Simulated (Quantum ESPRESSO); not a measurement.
**Tc: 7 runs along one coordinate**

System: Tc (P6₃/mmc, 2 atoms in the cell).
Method: Kohn-Sham DFT of a periodic cell, PBE, SSSP 1.3 efficiency PBE, no spin polarisation (Quantum ESPRESSO 7.5).

The 7 runs differ only in the geometry, by an even scaling of the cell at fixed fractional positions. The structure derives from an entry of the Crystallography Open Database.

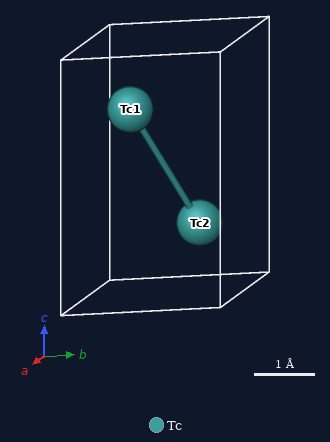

Figure 1. The structure of run 4 (ball-and-stick view of the cell of the calculation, seen slightly off an axis; atoms are numbered from 1 in the order of the input).

## Input of run 4
```
&CONTROL
  calculation = 'scf'
  prefix = 'pwscf'
  outdir = './tmp'
  pseudo_dir = './pseudo'
  tprnfor = .true.
  tstress = .true.
  disk_io = 'nowf'
/
&SYSTEM
  ibrav = 0
  nat = 2
  ntyp = 1
  ecutwfc = 60
  nbnd = 22
  occupations = 'smearing'
  smearing = 'fd'
  degauss = 0.00367493
/
&ELECTRONS
  conv_thr = 4d-10
  electron_maxstep = 120
  mixing_beta = 0.5
/
ATOMIC_SPECIES
Tc    97.9072 Tc_ONCV_PBE-1.0.oncvpsp.upf
CELL_PARAMETERS angstrom
   2.7400000000    0.0000000000    0.0000000000
  -1.3700000000    2.3729096064    0.0000000000
   0.0000000000    0.0000000000    4.3980000000
ATOMIC_POSITIONS crystal
Tc     0.6666666667    0.3333333333    0.7500000000
Tc     0.3333333333    0.6666666667    0.2500000000
K_POINTS automatic
11 11 6 0 0 0
```

Command:
```bash
OMP_NUM_THREADS=1 pw.x -in pw.in > pw.out
```

Run 3 differs from it as follows:
```diff
-   2.7400000000    0.0000000000    0.0000000000
-  -1.3700000000    2.3729096064    0.0000000000
-   0.0000000000    0.0000000000    4.3980000000
+   2.7216101842    0.0000000000    0.0000000000
+  -1.3608050921    2.3569835587    0.0000000000
+   0.0000000000    0.0000000000    4.3684823321
```

## Results, with one run withheld

| run | volume per atom (Å³) | free energy per atom, from the lowest run given (meV) | pressure (GPa) |
| --- | --- | --- | --- |
| 1 | 13.440 | 71.85 | 24.88 |
| 2 | 13.726 | 34.58 | 16.74 |
| 3 | 14.011 | ? | ? |
| 4 | 14.297 | 0.00 | 2.86 |
| 5 | 14.583 | 0.04 | −3.04 |
| 6 | 14.869 | 10.08 | −8.34 |
| 7 | 15.155 | 29.08 | −13.09 |

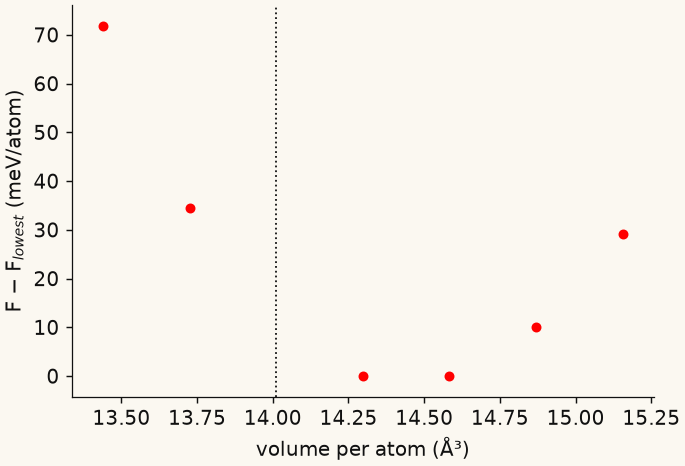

Figure 2. Free energy per atom of the runs given; the dotted line marks run 3.

What should run 3 give?

A cubic polynomial in V^(−2/3) (the Birch–Murnaghan form), fitted to the 6 runs given, misses them by at most 0.02 meV per atom. With x = V^(−2/3) − 0.16955 Å⁻², it reads F = −0.43025 + 1915.5 x + 1.0674e+06 x² + 1.2548e+06 x³ (meV per atom). At run 3 it gives 11.14 meV per atom, and the run itself gives 11.09. The slope of the fit gives a pressure −dF/dV of 9.58 GPa there, and the run prints 9.43 GPa. The two needn't agree exactly: the fit is approximate, and the printed stress carries an error of its own. The fit has its minimum at 14.438 Å³ per atom, where V d²F/dV² gives 299 GPa. Cell shape and fractional positions are held, so this is the stiffness under even scaling; the relaxed bulk modulus wasn't computed.

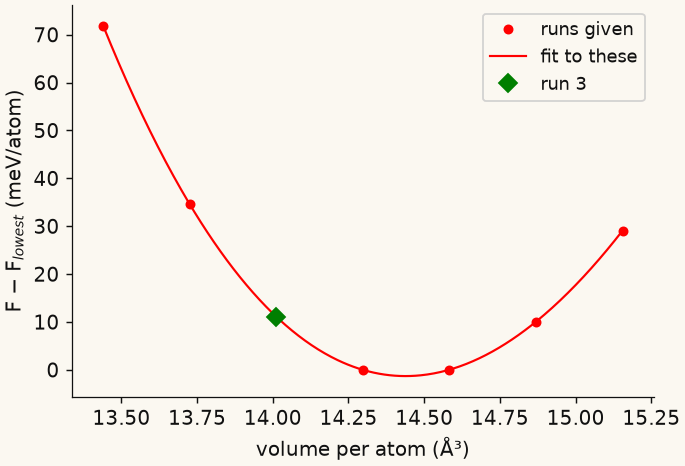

Figure 3. The fit and the withheld run.

## Some lines of the output (run 3)
```
[...]
     unit-cell volume          =     189.1079 (a.u.)^3
     number of k points=    64  Fermi-Dirac smearing, width (Ry)=  0.0037
     total energy              =    -322.49883168 Ry
     total energy              =    -322.50708019 Ry
     total energy              =    -322.50718288 Ry
     total energy              =    -322.50719086 Ry
     total energy              =    -322.50719200 Ry
     total energy              =    -322.50719208 Ry
     the Fermi energy is    23.2793 ev
!    total energy              =    -322.50719208 Ry
     The total energy is F=E-TS. E is the sum of the following terms:
     Computing stress (Cartesian axis) and pressure
          total   stress  (Ry/bohr**3)                   (kbar)     P=       94.29
```

Timing: 7 timed runs behind this (PBE single point; inputs of 2 atoms) needed 22 to 32 s of wall time each (median 23 s), on one thread of Arm Neoverse V1. The hosts were shared with other jobs, which can slow a run.
